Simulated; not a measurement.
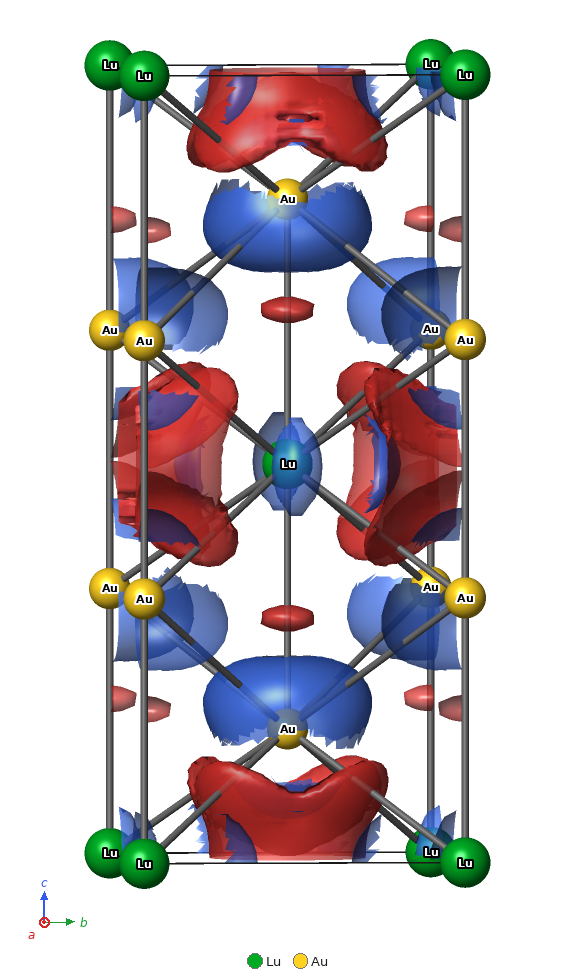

Figure. LuAu$_{2}$. Density of the crystal less the sum of free-atom densities: red surfaces at +0.04 and blue ones at −0.04 e/Å³, in the conventional cell seen at an oblique angle (the regions close to the nuclei are left out). Cores are masked to 1.0 Å (Lu) and 0.9 Å (Au).

Space group I4/mmm; the calculation finds a residual pressure of about 4 GPa at this fixed cell. The cell comes from a database of computed structures, not from a measurement.

Level of theory: DFT PBE, scalar-relativistic, plane waves, PAW.

In a PAW calculation such maps are meaningful between the atoms, not at the nuclei.

Read the map: where is density gained and where lost?

Answer. Au–Au (2.92 Å): Δρ is +0.04 e/Å³ at the midpoint.
- Au–Lu (2.96 Å): Δρ is +0.04 e/Å³ at the midpoint.
- Over the whole cell, outside the masked cores, the largest gain, 0.05 e/Å³, lies 1.3 Å from a gold nucleus and 1.7 Å from a lutetium one, and the largest loss lies at the edge of the masked core of Au.
- The rearranged charge, half the integral of |Δρ|, is about 0.28 e an atom.
- Bader charges: Lu +1.68 and Au −0.84 e. Among metals such charges hang on how the charge between the atoms is shared out.

The run took 64 s on 1 thread of Arm Neoverse N1, on a shared host, peak memory 0.47 GiB.
